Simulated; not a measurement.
# Calculations on Mg

## 1. Relaxation

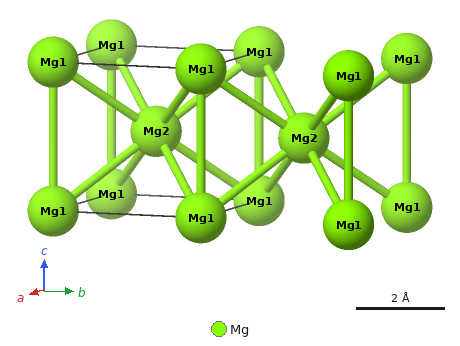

Starting structure of solid Mg (set up in I4/mmm). A ball-and-stick model of the cell of the calculation, repeated 1 × 2 × 1 with one cell outlined, seen slightly off an axis.

Case: biaxial strain in the a-b plane of -1.0 %; c and atoms relaxed.

Method: DFT PBE, scalar-relativistic, plane waves, PAW.

Input file:
```yaml
crystal:
  lattice:
    - [3.634447083, 0.0, 0.0]
    - [0.0, 3.634447083, 0.0]
    - [0.0, 0.0, 3.4302875304]
  atoms:
    - { symbol: Mg, position: [0.0, 0.0, 0.0] }
    - { symbol: Mg, position: [0.5, 0.5, 0.5] }
basis:
  ecutwfc: 420
kpoints:
  mp_grid: { grid: [12, 12, 12] }
hamiltonian:
  xc: pbe
scf:
  occupations: { method: gaussian, width: 0.1 }
output:
  forces: true
  stress: true
  eigenvalues: true
relax:
  adjacent_minimum: "off"
  f_tol: 0.008
  max_steps: 40
  cell: { stress_tol: 0.05, fix: [a, b, gamma] }
```

### Where does the relaxation end?

The energy falls by 0.1 meV per atom in 2 accepted moves (3 points after the start). All forces vanish by symmetry, so only the cell relaxes. The pressure goes from 0.43 to 0.64 GPa. The SCF was repeated once at an unchanged geometry on a basis and grid sized afresh for the cell, which shifted the energy by less than 0.05 meV per atom at most. The atoms keep their places relative to the cell (all moves are under 0.005 Å). The volume changes by −0.6 %, with a = b unchanged at 3.634 Å, c 3.430 → 3.411 Å (−0.6 %). Some distances before and after: Mg1–Mg1 3.430 → 3.411 Å, Mg1–Mg2 3.090 → 3.084 Å. The space group stays I4/mmm (No. 139).

## 2. Relaxation

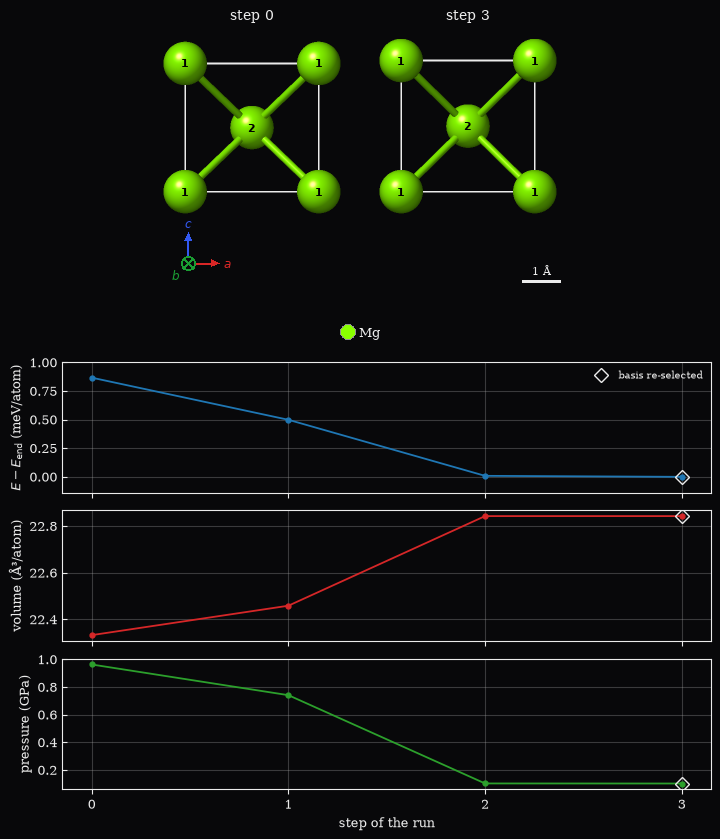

First and last geometry of a relaxation of crystalline Mg (set up in I4/mmm), with the history of the run. The picture is a ball-and-stick view of the cell of the calculation, seen along the b axis.

Case: biaxial strain in the a-b plane of -2.0 %; c and atoms relaxed.

Method: DFT PBE, scalar-relativistic, plane waves, PAW.

Input file:
```yaml
crystal:
  lattice:
    - [3.5977354963, 0.0, 0.0]
    - [0.0, 3.5977354963, 0.0]
    - [0.0, 0.0, 3.4507465018]
  atoms:
    - { symbol: Mg, position: [0.0, 0.0, 0.0] }
    - { symbol: Mg, position: [0.5, 0.5, 0.5] }
basis:
  ecutwfc: 420
kpoints:
  mp_grid: { grid: [12, 12, 12] }
hamiltonian:
  xc: pbe
scf:
  occupations: { method: gaussian, width: 0.1 }
output:
  forces: true
  stress: true
  eigenvalues: true
relax:
  adjacent_minimum: "off"
  f_tol: 0.008
  max_steps: 40
  cell: { stress_tol: 0.05, fix: [a, b, gamma] }
```

Q: Read the history and describe the run.

A: It converged. Over 2 accepted moves (3 points after the start) the energy falls by 0.9 meV per atom. All forces vanish by symmetry, so only the cell relaxes. The pressure goes from 0.96 to 0.10 GPa. At 1 point the geometry stayed and the basis and grid were re-selected for the new cell (energy shift of less than 0.05 meV per atom at most each time). The atoms keep their places relative to the cell (all moves are under 0.005 Å). Cell: a = b unchanged at 3.598 Å, c 3.451 → 3.530 Å (+2.3 %). Volume +2.3 %. Near-neighbour distances that change, for instance: Mg1–Mg2 3.074 → 3.096 Å. The space group stays I4/mmm (No. 139).

```
step  E − E(0), meV/atom  pressure, GPa  volume, Å³/atom                      note
   0                0.00           0.96           22.333                          
   1               -0.37           0.74           22.459                          
   2               -0.86           0.10           22.843                          
   3               -0.87           0.10           22.843  same geometry, new basis
```

## 3. A change

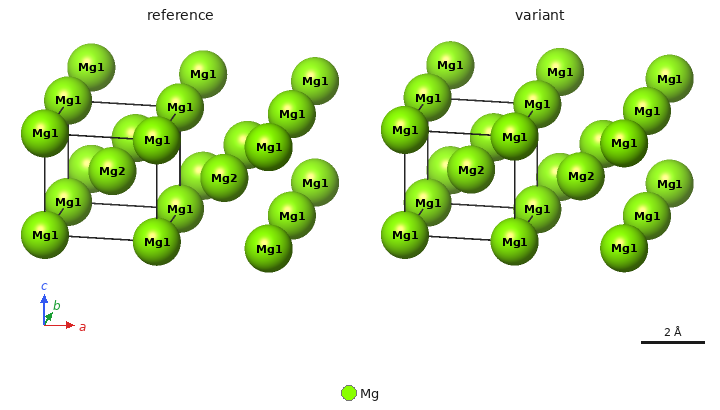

Left: solid Mg (set up in I4/mmm). Right: the same structure after one change, at the same scale. Style: spheres-only. Shown: the cell of the calculation, repeated 2 × 2 × 1 with one cell outlined, from a free direction.

Computed with DFT PBE, scalar-relativistic, plane waves, PAW. Settings: plane-wave cutoff 420 eV; k-point mesh 12 × 12 × 12; occupations gaussian; smearing width 0.1 eV; no spin polarisation.

> Which change leads from the left to the right?

Biaxial strain in the a–b plane, −2.0 %, is applied. The c axis and the atoms are relaxed.

> How do the computed properties respond?

The drawn cell changes as follows: a = b 3.671 → 3.598 Å (−2.0 %), c 3.410 → 3.530 Å (+3.5 %); the volume changes by −0.6 %. The atoms keep their places relative to the cell (all moves are under 0.005 Å). Among the bonded contacts that change: Mg–Mg 3.410 → 3.530 Å, Mg–Mg 3.106 → 3.096 Å. The space group stays I4/mmm (No. 139). The energy rises by 3.8 meV per atom.

Wall-clock times with 2 atoms in the input, where recorded: PBE single point, 6.2 s; PBE cell relaxation (2 runs), 20 to 21 s each. They ran on one thread (processor not recorded). Each time covers all that its run computed. The program was a development build.
